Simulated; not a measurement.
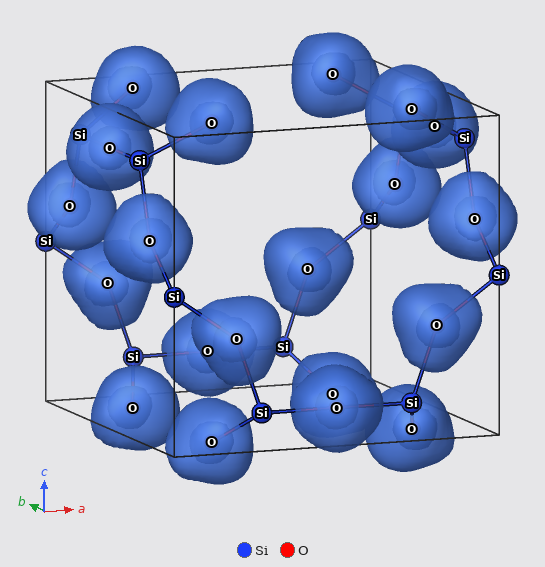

SiO2. Isosurface of the ELF at 0.75 (blue), seen slightly off an axis. Core shells and regions of very low density are left out. Sticks mark near contacts.

Space group P-4m2; a cell that goes back to a database of computed crystals (as listed there, or changed since), not necessarily the ambient phase; started from the database structure prototype, which need not be the ambient phase; not relaxed (largest force 0.4 eV/Å); computed pressure about 3 GPa in this cell.

These are results of DFT, PBE, plane waves, PAW, not measurements.

### Identify the bonds, lone pairs and shells in this picture.

The ELF exceeds this value in ten regions on O in which the atom's valence shell and bonds are merged, counted in one cell of 15 atoms. Any copies at cell faces, edges or corners count once.

Values along some short contacts:
Si–O (1.59 Å): the ELF peaks at about 0.85 between the atoms, as expected for a polar covalent bond.

Timing: the PBE band structure behind this (15 atoms in its input) took 8.1 s of wall time on one NVIDIA H100 GPU, with 2 threads of AMD EPYC 7R13 (Zen 3). The host was shared with other jobs. The program was a development build.
